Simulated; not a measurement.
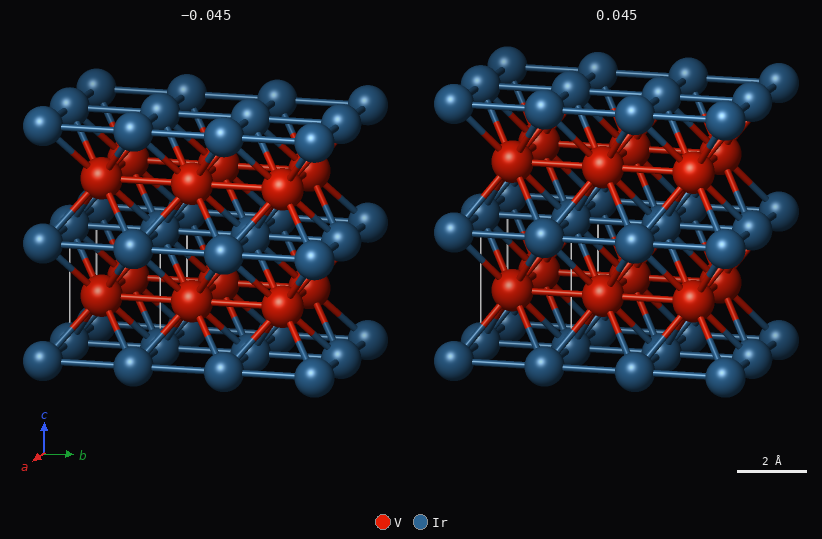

A crystal of VIr (set up in P4/mmm), under strain along c alone (the other axes held, atoms fixed by symmetry), with energies (extrapolated to zero smearing) counted from the relaxed crystal, which is the row at zero. The picture shows the first and the last member. Style: ball-and-stick. Shown: the cell of the calculation, repeated 2 × 3 × 2 with one cell outlined, slightly off an axis.

Computed with an electronic-structure code: DFT PBE, scalar-relativistic, plane waves, PAW. (plane-wave cutoff 420 eV; k-point mesh 16 × 16 × 12; occupations gaussian; smearing width 0.1 eV; no spin polarisation)

```tsv
strain	energy (meV/atom)	a (Å)	c (Å)
−0.045	40.67	2.752	3.502
−0.03	?	?	?
−0.015	3.95	2.752	3.612
0.0	0.00	2.752	3.667
0.015	3.90	2.752	3.722
0.03	14.70	2.752	3.777
0.045	31.79	2.752	3.832
```

> One row is withheld. What does the calculation give there?

A parabola through three neighbouring rows (−0.045, −0.015, 0.0) gives, with Lagrange weights, (0.3333)(40.67) + (1.0000)(3.95) + (−0.3333)(0.00) = 17.51 meV/atom. The calculation gives 17.17 meV/atom (a = 2.752 Å, c = 3.557 Å). The estimate is 0.34 meV/atom too high. From the first member to the last: Ir–V 2.618 → 2.731 Å.

The whole series:

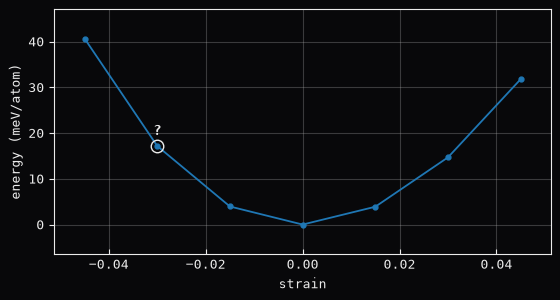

Cost: 7 of the runs behind this (PBE single point; inputs of 2 atoms) took 8.6 to 12 s of wall time each (median 11 s), on one thread (processor not recorded). The program was a development build.
